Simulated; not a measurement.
**Single-point calculation, with input and output: YbCuBi**

The run: single-point calculation of YbCuBi (P6₃mc, 6 atoms in the cell). Method and program: DFT, PBE, plane waves, PAW, no spin polarisation.

The structure derives from a Materials Project entry. Some settings of this run were made unusual or wrong on purpose. Figures and captions count atoms from 1; the log counts them from 0 in places.

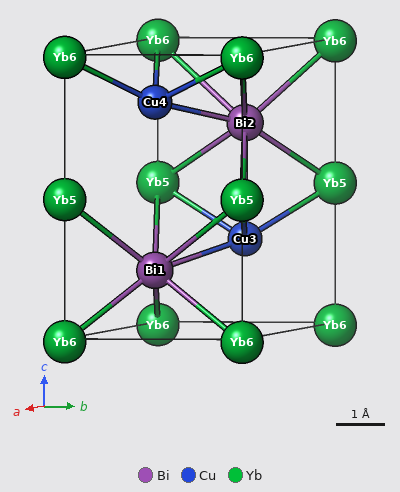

Fig. 1: The input geometry (ball-and-stick view of the cell of the calculation, seen at an oblique angle; atoms are numbered from 1 in the order of the input). An atom can appear more than once, as a periodic image.

Input file
```yaml
crystal:
  lattice:
    - [3.73929662, 0.0, 0.0]
    - [-1.86964831, 3.23832587, 0.0]
    - [0.0, 0.0, 6.03290532]
  atoms:
    - { symbol: Bi, position: [0.6666666667, 0.3333333333, 0.2219440532] }
    - { symbol: Bi, position: [0.3333333333, 0.6666666667, 0.7219440532] }
    - { symbol: Cu, position: [0.3333333333, 0.6666666667, 0.3131765464] }
    - { symbol: Cu, position: [0.6666666667, 0.3333333333, 0.8131765464] }
    - { symbol: Yb, position: [0.0, 0.0, 0.4900794004] }
    - { symbol: Yb, position: [0.0, 0.0, 0.9900794004] }
basis:
  ecutwfc: 420
kpoints:
  mp_grid: { grid: [9, 9, 4] }
hamiltonian:
  xc: pbe
scf:
  occupations: { method: gaussian, width: 0.05 }
  max_iter: 60
output:
  forces: true
  eigenvalues: true
  stress: true
```

Run on 8 threads of Arm Neoverse N1, 24 GiB of memory available, shared host.

Launched with:
```bash
dft run input.yaml --threads 8 --pin off --max-ram 14336MiB --backend cpu --events-out ev --progress --plain --runs-dir out
```

Log
```
Engine: dft, aarch64-unknown-linux-gnu
Pseudopotentials: kind: paw
Pseudopotential: Bi, paw, valence charge 15, recommended cutoff 420 eV (normal), Bi.paw
Pseudopotential: Cu, paw, valence charge 19, recommended cutoff 420 eV (normal), Cu.paw
Pseudopotential: Yb, paw, valence charge 24, recommended cutoff 420 eV (normal), Yb.paw
Functional definition: PBE
  parameter kappa = 0.804
  parameter beta = 0.06672455060314922
  exchange = pbe_x(kappa = kappa, mu = beta*pi^2/3)
  correlation = pbe_c(beta = beta)
Crystal: 6 atoms, lattice volume = 73.053 Å³
Basis set: ecut = 420 eV, 1413 PW (Γ), exchange–correlation on 50×50×90 points (8 copies of the dense FFT grid, shifted against one another)
Bands: 70, of which v1, the nominal top of the filled ones, is band 58 counted from 1 (57 counted from 0)
Symmetry: 12 space group operations
Space group: P63mc (ITA 186), of the structure as read, at distance tolerance 4.2e-5 Å
k-points: 36 of 324 (time reversal used)
Non-local potential: Bi, projectors of the file, l = 0: 2, l = 1: 2, l = 2: 2, l = 3: 2
Non-local potential: Cu, projectors of the file, l = 0: 3, l = 1: 2, l = 2: 3, l = 3: 1
Non-local potential: Yb, projectors of the file, l = 0: 3, l = 1: 2, l = 2: 2, l = 3: 3
PAW form: soft (Blöchl's): semilocal exchange-correlation on the pseudo side does not see the compensation charge
PAW one-centre angular grid: Bi, 590 points (default); XC on 64 Gauss nodes
PAW one-centre angular grid: Cu, 590 points (default); XC on 64 Gauss nodes
PAW one-centre angular grid: Yb, 590 points (default); XC on 64 Gauss nodes
Initial density: superposition of atomic densities (neutral atoms: chi_scale 0, normalization atom), corrected by the library's trained network
Initial wavefunctions: pseudopotential atomic-orbital guess
Functional: x = pbe(κ = 0.804, μ = 0.2195149727645171), c = pbe(β = 0.06672455060314922)
SCF iter   1: F=—  HF=-65615.798140 eV  |F-HF|=—  |Δ(HF+E_count)|=         —  Δρ=3.59e-2  dr2=8.51e-1  ethr=1.77e-3  ⟨swp⟩=6.3  Hψ=11181  notcnv=0  defer=66
preconditioner: auto → Resta (q_TF=auto, 2.947 Å⁻¹)  ε∞=8.1  [insulator: Δε(μ)=0.107 eV  Ē_g=15.943 eV  σ=0.050 eV  W_gap=0.58  n_scr=34 (ndim 8)  ℏωp=42.6 eV  f_vac=0.000  D(μ)=1.12/eV (n_scr^D=2)  ε∞_Penn≈8.1]
SCF iter   2: F=—  HF=-65615.693686 eV  |F-HF|=—  |Δ(HF+E_count)|=   1.04e-1  Δρ=7.71e-3  dr2=5.17e-2  ethr=7.33e-4  ⟨swp⟩=3.0  Hψ=4234  notcnv=0  defer=184
SCF iter   3: F=—  HF=-65615.674257 eV  |F-HF|=—  |Δ(HF+E_count)|=   1.94e-2  Δρ=5.56e-3  dr2=2.96e-2  ethr=4.46e-5  ⟨swp⟩=2.3  Hψ=4556  notcnv=0  defer=184
SCF iter   4: F=—  HF=-65615.668473 eV  |F-HF|=—  |Δ(HF+E_count)|=   5.78e-3  Δρ=1.69e-3  dr2=8.67e-4  ethr=2.55e-5  ⟨swp⟩=2.4  Hψ=3878  notcnv=0  defer=112
automatic band count: iteration 4 solves 68 bands in place of 70: the levels show a gap, and the empty bands left out lie too high to hold charge; the band table lists the bands solved (type scf.n_extra_bands for more)
SCF iter   5: F=—  HF=-65615.669448 eV  |F-HF|=—  |Δ(HF+E_count)|=   9.75e-4  Δρ=9.94e-4  dr2=5.53e-4  ethr=7.47e-7  ⟨swp⟩=2.8  Hψ=5089  notcnv=0  defer=112
SCF iter   6: F=—  HF=-65615.669211 eV  |F-HF|=—  |Δ(HF+E_count)|=   2.37e-4  Δρ=2.54e-4  dr2=2.97e-5  ethr=4.77e-7  ⟨swp⟩=2.2  Hψ=4238  notcnv=0  defer=112
SCF iter   7: F=—  HF=-65615.669245 eV  |F-HF|=—  |Δ(HF+E_count)|=   3.38e-5  Δρ=5.39e-5  dr2=1.60e-6  ethr=2.56e-8  ⟨swp⟩=3.0  Hψ=5193  notcnv=0  defer=112
SCF iter   8: F=—  HF=-65615.669245 eV  |F-HF|=—  |Δ(HF+E_count)|=   3.06e-7  Δρ=1.93e-5  dr2=1.84e-7  ethr=1.38e-9  ⟨swp⟩=2.6  Hψ=4859  notcnv=0  defer=112
SCF iter   9: F=-65615.669245 eV  HF=-65615.669245 eV  |F-HF|=9.17e-9  |Δ(HF+E_count)|=   3.29e-8  Δρ=3.82e-6  dr2=7.55e-9  ethr=8.62e-11  ⟨swp⟩=12.7  Hψ=15285  notcnv=0
SCF 1 converged in 9 iterations: F = -65615.669245 eV  dr2 = 7.55e-9
  greatest PAW one-centre occupation: 1.000 electrons in one spin orbital (limit 2), on the Cu atom at site 3 (counted from 0), in its partial waves of l = 0
SCF converged after 9 iterations
Free energy (F): -65615.669245 eV
Harris-Foulkes:  -65615.669245 eV  (|F-HF|=9.17e-9)
Internal energy: -65615.667409 eV  (E = F + TS)
E sigma→0 (E₀):  -65615.668327 eV
Entropy (-TS):   -0.001836 eV (-0.306 meV/atom)
Fermi energy:    28.863810 eV
--- Per-component energies (eV) ---
  E_band       = 785.058101
  E_kinetic    = 2054.930958
  E_local      = -18005.857875  (includes V_loc(G=0)·N_el)
  E_nonlocal   = 2964.299638
  E_hartree    = 7993.631318
  E_xc         = -860.345110
  E_vxc        = -997.284077  (∫ρ·V_xc dr)
  E_paw        = -39345.176618  (= ΣΔE_a)
  E_vpaw       = -1218.289673  (= ΣTr[D̂ρ^β])
  E_aug_tail   = -0.000315  (compensation charges beyond the density's cutoff)
  E_ewald      = -20417.149406
  E_smearing   = -0.001836  (= −TS)
  E_closure    = 0.000000  (closes the sum)
  Σ components = -65615.669245   (vs F -65615.669245, Δ=0.00e0)
--- Forces (eV/Å), atoms counted from 1 ---
  atom   1  Bi     0.00000000     0.00000000    -0.12535965
  atom   2  Bi     0.00000000    -0.00000000    -0.12535965
  atom   3  Cu    -0.00000000    -0.00000000    -0.76034178
  atom   4  Cu     0.00000000     0.00000000    -0.76034178
  atom   5  Yb     0.00000000    -0.00000000     0.88565441
  atom   6  Yb     0.00000000     0.00000000     0.88565441
  max |Σ_I F_I| component: 9.40e-5 eV/Å
--- Stress (GPa, compression-positive) ---
      195.596331       0.000000       0.000000
        0.000000     195.596331       0.000000
        0.000000      -0.000000     147.252451
  P = ⅓ Tr σ = 179.4817 GPa (1794.817 kbar)
--- Band table (eV; the first three rows and the last of 36) ---
  k-point 0: bands = ["-86.4750", "-86.4750", "-43.9558", "-43.9558", "-43.9558", "-43.9558", "-43.7364", "-43.7357", "-22.6519", "-22.5520", "3.2193", "3.5698", "3.5698", "3.7708", "3.7708", "4.6142", "4.6142", "4.6470", "4.6511", "4.6511", "5.0637", "5.2749", "5.6727", "5.6727", "5.8009", "5.8009", "12.6747", "16.3428", "20.2641", "21.4091", "21.4091", "22.2542", "22.2542", "22.4659", "22.7696", "22.7696", "23.1751", "23.1751", "23.6741", "25.8609", "25.8609", "27.4799", "27.4799", "27.6036", "27.6655", "27.7730", "28.0087", "28.0087", "28.0277", "28.1628", "28.1628", "28.1760", "28.1909", "28.2016", "28.2406", "28.2406", "29.8791", "29.8791", "30.8684", "30.8684", "31.4476", "31.4476", "31.6586", "31.8935", "34.3592", "34.3592", "34.4541", "35.1235"]
  k-point 1: bands = ["-86.4750", "-86.4750", "-43.9558", "-43.9558", "-43.9558", "-43.9558", "-43.7364", "-43.7358", "-22.6374", "-22.5668", "3.4238", "3.5892", "3.5892", "3.7286", "3.7286", "4.4746", "4.6466", "4.6466", "4.6704", "4.6704", "5.0631", "5.1594", "5.6750", "5.6750", "5.7660", "5.7660", "13.1084", "15.5501", "20.9346", "21.5544", "21.5544", "22.1653", "22.1653", "22.2960", "22.7818", "22.7818", "23.0693", "23.0693", "24.2342", "26.1736", "26.1736", "27.2725", "27.3648", "27.3648", "27.7958", "27.8094", "28.0239", "28.0295", "28.0295", "28.1630", "28.1781", "28.1781", "28.1782", "28.1887", "28.2258", "28.2258", "29.4724", "29.4724", "30.1962", "30.1962", "31.0013", "31.9305", "32.0951", "32.0951", "33.8090", "34.4404", "34.4404", "35.5433"]
  k-point 2: bands = ["-86.4750", "-86.4750", "-43.9558", "-43.9558", "-43.9558", "-43.9558", "-43.7361", "-43.7361", "-22.6022", "-22.6022", "3.6481", "3.6481", "3.6481", "3.6481", "3.9460", "3.9460", "4.6843", "4.6843", "4.6843", "4.6843", "5.0745", "5.0745", "5.7036", "5.7036", "5.7036", "5.7036", "14.2003", "14.2003", "21.7945", "21.7945", "21.8845", "21.8845", "21.8845", "21.8845", "22.8850", "22.8850", "22.8850", "22.8850", "25.8306", "25.8306", "26.8719", "26.8719", "26.8719", "26.8719", "27.8525", "27.8525", "28.0274", "28.0274", "28.0917", "28.0917", "28.0917", "28.0917", "28.1835", "28.1835", "28.5067", "28.5067", "28.5067", "28.5067", "31.0634", "31.0634", "31.0634", "31.0634", "31.5763", "31.5763", "33.4421", "33.4421", "36.5433", "36.5433"]
  k-point 35: bands = ["-86.4749", "-86.4749", "-43.9566", "-43.9566", "-43.9558", "-43.9558", "-43.7358", "-43.7358", "-22.5847", "-22.5847", "3.4234", "3.4234", "3.6413", "3.6413", "4.2246", "4.2246", "4.7051", "4.7051", "4.7157", "4.7157", "4.8050", "4.8050", "5.5748", "5.5748", "5.6297", "5.6297", "15.7585", "15.7585", "21.5988", "21.5988", "22.0392", "22.0392", "22.2075", "22.2075", "23.0180", "23.0180", "23.2812", "23.2812", "23.5573", "23.5573", "24.8095", "24.8095", "26.1387", "26.1387", "27.9811", "27.9811", "28.0249", "28.0249", "28.0453", "28.0453", "28.1514", "28.1514", "28.1583", "28.1583", "28.2246", "28.2246", "28.3131", "28.3131", "29.7736", "29.7736", "32.0039", "32.0039", "34.4312", "34.4312", "34.9907", "34.9907", "36.5341", "36.5341"]
```

What the run reported

```csv
quantity,value
outcome,converged
space group (tolerance 0.01 Å),P6₃mc (186)
electrons treated,116
free energy,−65615.6692 eV
Fermi energy,28.864 eV
gap on the k-point mesh,none (metallic)
pressure,179.48 GPa
largest force (length of the vector),0.886 eV/Å
wall time,6.7 s (CPU time 50 s)
peak memory,0.6 GiB
```

What went wrong

This input holds a deliberate fault: a lattice far too small (`crystal.lattice`). The atoms are squeezed together and the pressure is enormous. The run converged all the same; its numbers are those of the faulty input and shouldn't be used.
